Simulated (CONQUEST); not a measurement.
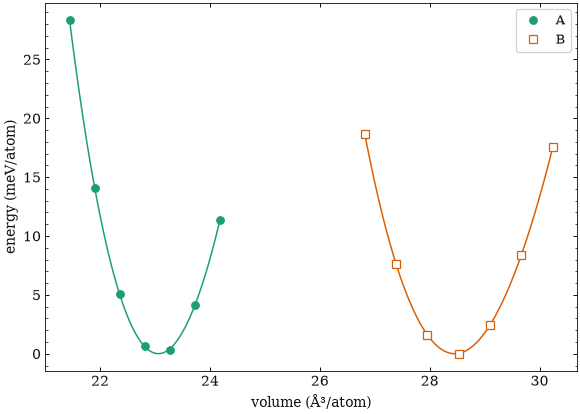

The figure compares two calculations of the energy against volume, each curve from its own zero. The first is for AlAs, space group P6_3mc (No. 186).

The cell holds 8 atoms.

Computed with CONQUEST 1.3: DFT in numerical atomic orbitals with pseudopotentials, no spin polarisation; energies at scaled volumes of the given cell, shape and fractions fixed, counted from the fit's minimum, third-order Birch-Murnaghan fit. Level: PBEsol.

k mesh 7×4×4; occupations Fermi–Dirac; smearing width 0.05 eV; potentials PseudoDojo NC PBEsol; program settings basis DZP, grid points 40,64,72.

In the second, Al is replaced by In on all its sites, which gives InAs in the same structure.

> Which of A and B is the second calculation, and what did the change do?

B. The equilibrium volume rises from 23.06 to 28.46 Å³/atom (+23 %) and the bulk modulus falls from 71.7 to 56.5 GPa (−21 %).

For both, limits of the calculation: the atomic fractions, and in a volume scan the shape, are frozen while scaling, which makes layered, chain and framework solids too stiff.

V0 and the bulk modulus come from third-order Birch–Murnaghan fits.

Run times: of two timed runs behind this (PBEsol equation of state), the shorter took 9.8 min of wall time and the longer 21 min, on one thread of Intel Xeon 6975P-C (Granite Rapids) or Intel Xeon Platinum 8259CL (Skylake/Cascade Lake). The hosts were shared with other jobs.
